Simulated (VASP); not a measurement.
System: wurtzite InP, space group P6_3mc, 4 atoms in the cell.

```cif
data_structure
_symmetry_space_group_name_H-M 'P 1'
_symmetry_Int_Tables_number 1
_cell_length_a 4.1681
_cell_length_b 4.1681
_cell_length_c 6.8400
_cell_angle_alpha 90.000
_cell_angle_beta 90.000
_cell_angle_gamma 120.000
_cell_volume 102.91
loop_
_atom_site_label
_atom_site_type_symbol
_atom_site_fract_x
_atom_site_fract_y
_atom_site_fract_z
_atom_site_occupancy
In1 In 0.33333 0.66667 0.00020 1
In2 In 0.66667 0.33333 0.50020 1
P1 P 0.33333 0.66667 0.37480 1
P2 P 0.66667 0.33333 0.87480 1
```

Computed with VASP: r2SCAN, VASP PAW PBE potentials, release 64 (In_d, P), no spin polarisation, no spin-orbit coupling, 8×8×4 k mesh, 520 eV cutoff, Gaussian smearing of 0.02 eV.

Predict the main features of the band structure and density of states. The path is Γ–M–K–Γ–A–L–H–A|L–M|K–H.

The bands leave a gap. The gap along this path is 1.11 eV and direct: both edges lie at Γ. Two bands meet at the valence-band top at Γ: it is doubly degenerate (spin aside). The next level lies only 0.11 eV lower. The direct gaps are 5.17 eV at K, 4.35 eV at H and 3.84 eV at L. Within the window shown, the tallest peak of the filled states lies 1.7 eV under the valence-band top, at about 4.1 states per eV and cell.

The PAW data sets were made with another functional. Spin-orbit coupling is left out, which matters for In. LDA, GGA and most meta-GGA functionals understate gaps. The usual form of InP is zincblende.

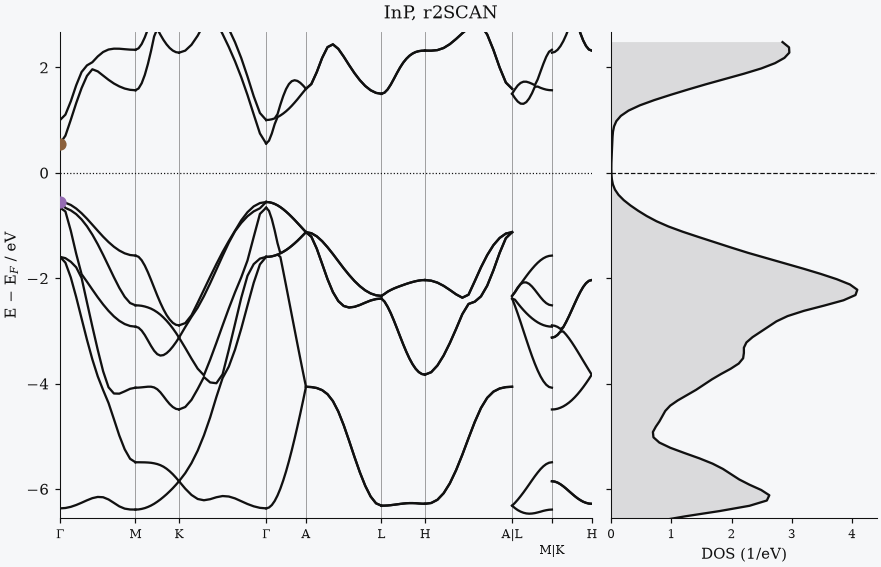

Band structure and density of states. Energies are counted from the Fermi level, put mid-gap where there is a gap. The DOS curve is built from the levels of the k mesh with Gaussians 0.55 eV wide, which also blur the band edges; ripples of that width can come from the mesh.

Cost: the r2SCAN band structure behind this (4 atoms in its input) took 6.4 min (wall time) on one MPI rank of Intel Xeon 6975P-C (Granite Rapids). Command: `mpirun -np 1 vasp_std > vasp.out`. The host was shared with other jobs.
